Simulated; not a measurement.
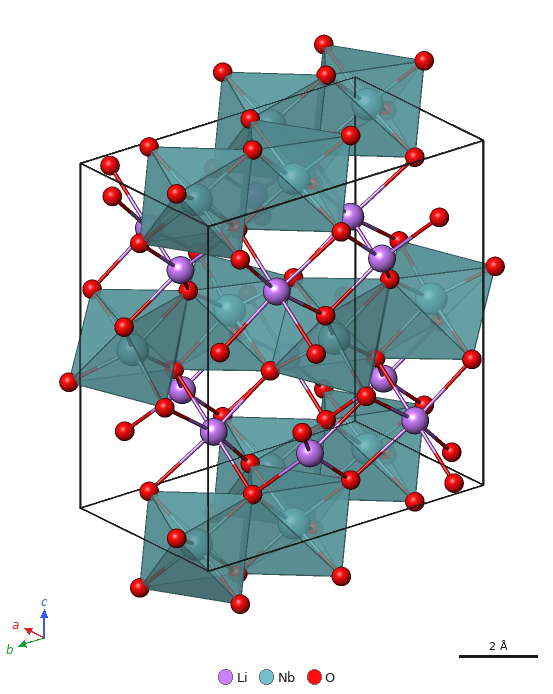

We look at a polyhedral model of the crystal from a general direction. The edges of the conventional unit cell are marked. A few atoms beyond the faces are included.

LiNbO3, space group C2/c (No. 15), a = 5.59 Å, b = 8.77 Å, c = 9.82 Å, α = 90.00°, β = 93.44°, γ = 90.00°.

Level of theory and settings: unnamed code, DFT r2SCAN, scalar-relativistic, plane waves, PAW, a basis cut at 500 eV, k-points about 0.22 Å⁻¹ apart, Gaussian smearing of 0.02 eV, no spin polarisation.

What is the band gap, if any?

Answer. An insulator at this level, with a gap of 4.08 eV on the k-mesh (the true edges may lie between mesh points, so the gap can be somewhat smaller).

The structure comes from a structure listed in the Materials Project. Earlier steps of the study, as a rule a relaxation of our own, may have changed the cell and positions, so they can lie some per cent off the listed ones. The program was used for an electronic-structure calculation on it.

The run behind this (20 atoms in its input, 3 SCF iterations) needed 64 s on 4 threads of Intel Xeon at 2.5 GHz (Skylake/Cascade Lake), with a peak memory of 1.9 GiB. The host was shared, so the time is rough. The program was a development build.
